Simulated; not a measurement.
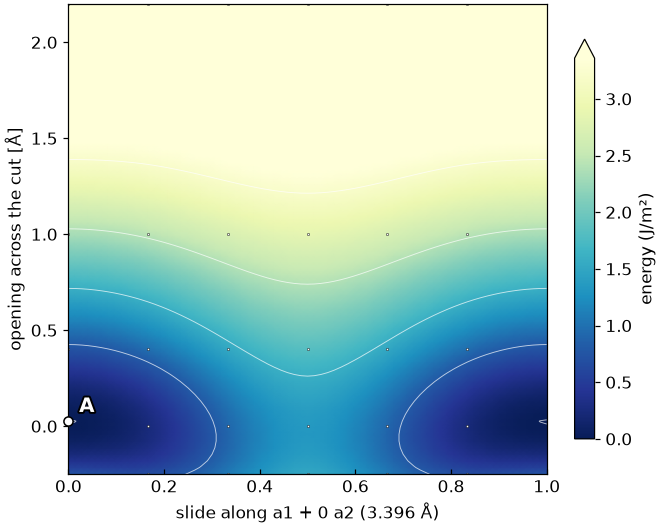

InGaN2 (P3m1, No. 156; 8 atoms in the cell). Rigid slide and opening across a plane, one cut a cell; the plane is (0 0 1) of the conventional cell, and the faces at the cut hold N and In. The first coordinate is: slide along a1 + 0 a2 (3.396 Å); the second: opening across the cut. Nothing is relaxed (rigid halves). The scan uses a 6 × 5 grid; 20 points were computed and 10 follow by symmetry. Points are written as (first, second). All energies are given in J/m² relative to the lowest grid point. The band gap closes in part of the range. All numbers below come from DFT PBE, scalar-relativistic, plane waves, PAW. Settings: cutoff 520 eV, k-mesh 11×11×3 in the order of the run's cell vectors, gaussian smearing 0.03 eV, no spin polarisation.

Drawn: a smooth colour map with a few white contour lines, dots at the grid points, one colour for all values above the top of the scale, the point A. Between grid points the surface is interpolated.

Find the lowest pass out of the well at A.

Answer. The easiest path leads from the well at (0.000, 0.00 Å) to its copy one period on. Its highest point lies about 1.3 J/m² above the bottom of the first well on the interpolated surface, at (0.500, 0.00 Å). The start is the relaxed structure and all else is held, so a fully relaxed path at this level can only be lower.

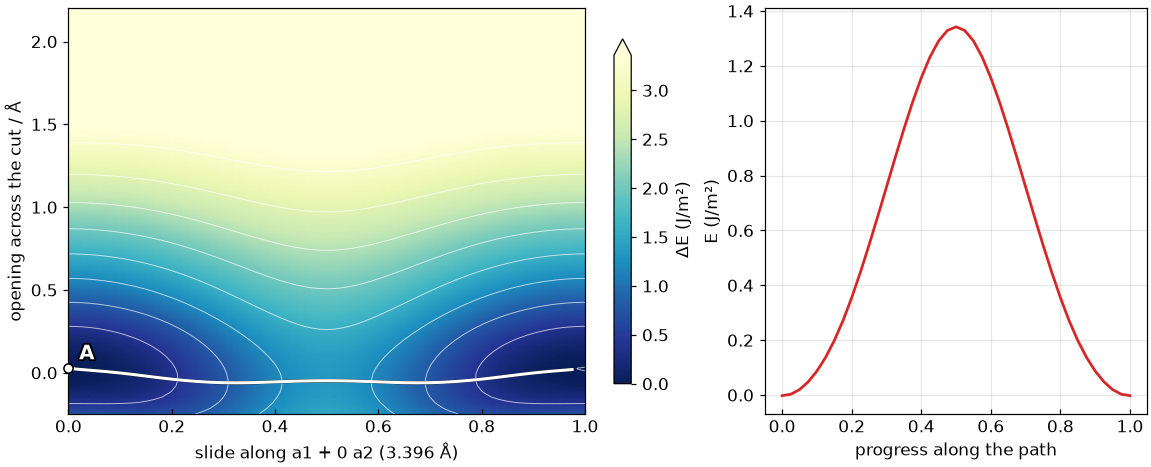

In the figure: a smooth colour map with a few white contour lines, a line along the lowest path, one colour for all values above the top of the scale, the energy along the path at the right. Between grid points the surface is interpolated.

PAW datasets: the set soft_1.

The run behind this (8 atoms in its input) took 44 min on 2 threads of Arm Neoverse N1. The command was `dft run input.yaml --threads 2 --pin off --max-ram 4096MiB --backend cpu --events-out ev --progress --plain --runs-dir out`. The host was shared with other jobs. The program was a development build.
